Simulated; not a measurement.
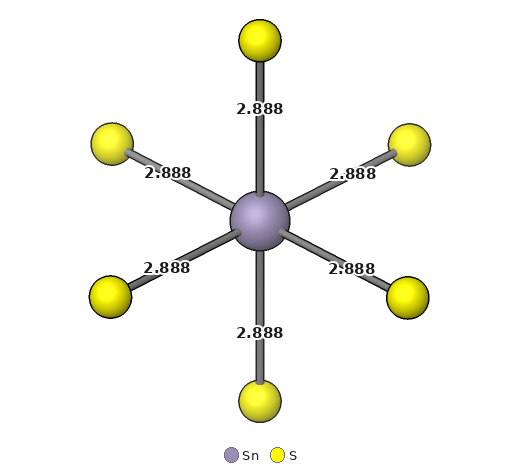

The surroundings of site Sn1 (at 0.500, 0.000, 0.000) in SnS in space group Fm-3m, with bond lengths in Å.

Source of the atomic positions: a calculation's input that goes back to an entry of the Crystallography Open Database (an earlier step may have relaxed or displaced it).

```
Sn S
1.0
     5.77686    0.00000    0.00000
     0.00000    5.77686    0.00000
     0.00000    0.00000    5.77686
Sn S
4 4
Cartesian
  2.8884 0.0000 0.0000
  2.8884 2.8884 2.8884
  0.0000 0.0000 2.8884
  0.0000 2.8884 0.0000
  0.0000 0.0000 0.0000
  0.0000 2.8884 2.8884
  2.8884 0.0000 2.8884
  2.8884 2.8884 0.0000
```

Bond valence s = exp((R0 − d)/b), R0 fitted to published crystal structures with b = 0.37 Å; R0 in Å: Sn2+–S 2.433; Sn4+–S 2.390.

Question: Which oxidation state of Sn do these bonds support?

Answer: With the Sn2+ parameters the computed sum is 6 × 0.292 = 1.75. With the Sn4+ parameters the computed sum is 6 × 0.260 = 1.56. The sum matches its own assumption best for Sn2+, which also balances the formula's charge.

Question: And over the whole structure?

Answer:
| site | x, y, z | formal valence | bond-valence sum | difference |
| --- | --- | --- | --- | --- |
| Sn1 | 0.500, 0.000, 0.000 | +2 | 1.75 | -0.25 |
| S1 | 0.000, 0.000, 0.000 | −2 | 1.75 | -0.25 |

These sums include all anions within 5 Å. The global instability index (root mean square of the differences over all atoms) is 0.25 v.u.: above 0.2, which by the usual rule of thumb marks a strained structure, or a parameter that doesn't suit the bond. The cell was not relaxed for this table, and a volume that is off by a few per cent shifts all sums together.

Cost: the r2SCAN single point behind this (2 atoms in its input) took 1.1 s of wall time on 4 threads of AMD EPYC 7R43 (Zen 3), with a peak memory of 0.48 GiB. Command: `dft run input.yaml --threads 4 --pin off --max-ram 3686MiB --backend cpu --events-out ev --progress --plain --runs-dir out`. The host was shared, so the time is rough. The program was a development build.
